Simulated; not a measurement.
The coordinates of a crystal:

```yaml
crystal:
  lattice:
    - [4.05723, 0.00000, 0.00000]
    - [-2.02861, 3.51366, 0.00000]
    - [0.00000, 0.00000, 6.40121]
  atoms:
    - { symbol: Al, position: [0.33333, 0.66667, 0.00068] }
    - { symbol: Al, position: [0.66667, 0.33333, 0.50068] }
    - { symbol: As, position: [0.33333, 0.66667, 0.37532] }
    - { symbol: As, position: [0.66667, 0.33333, 0.87532] }
```

What crystal do these data define?

Answer. Chemical formula AlAs. It is primitive hexagonal, space group P6_3mc (No. 186). In terms of structure types, this is wurtzite. The cell comprises 2 formula units: 2 Al, 2 As. About every Al there are four As in a tetrahedral arrangement at 2.40 to 2.48 Å. Each As atom has four Al in a tetrahedral arrangement at 2.40 to 2.48 Å around it. The bonds build a three-dimensional framework.

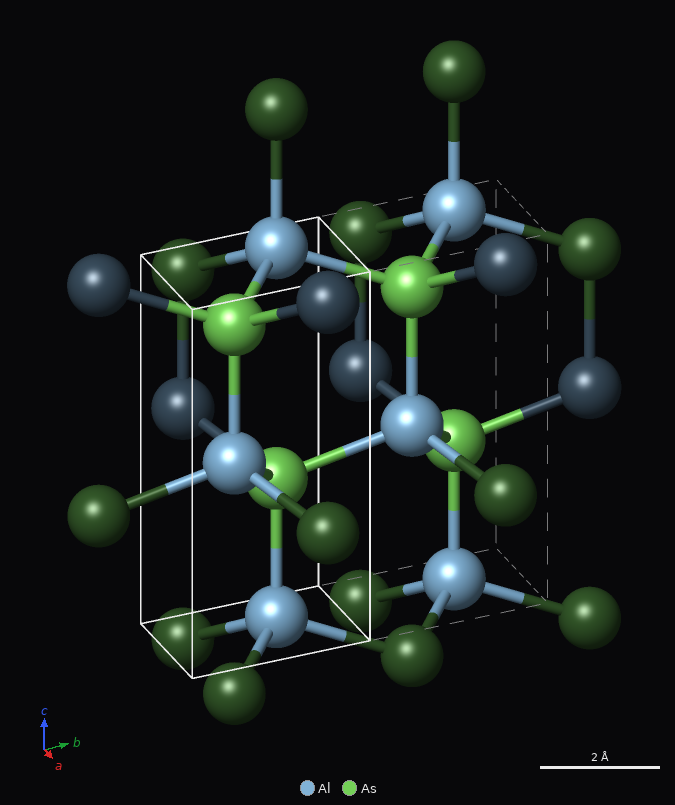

Drawn in the ball-and-stick manner and seen slightly off an axis. The solid frame is a single conventional unit cell within a 1×2×1 block. Atoms of adjacent cells appear where they bond to atoms in the box, in fainter colours. Colours: aluminium light blue, arsenic green.

The cell started as a structure listed in the Materials Project. The cell was then strained or its atoms displaced on purpose. A calculation with the program used it as input.

The PBEsol single point behind this (4 atoms in its input) took 9.5 s of wall time on one thread of Intel Xeon Platinum 8375C (Ice Lake), with a peak memory of 0.45 GiB. Command: `dft run input.yaml --threads 1 --pin off --max-ram 2560MiB --backend cpu --events-out ev --progress --plain --runs-dir out`. The host was shared, so the time is rough. The program was a development build.
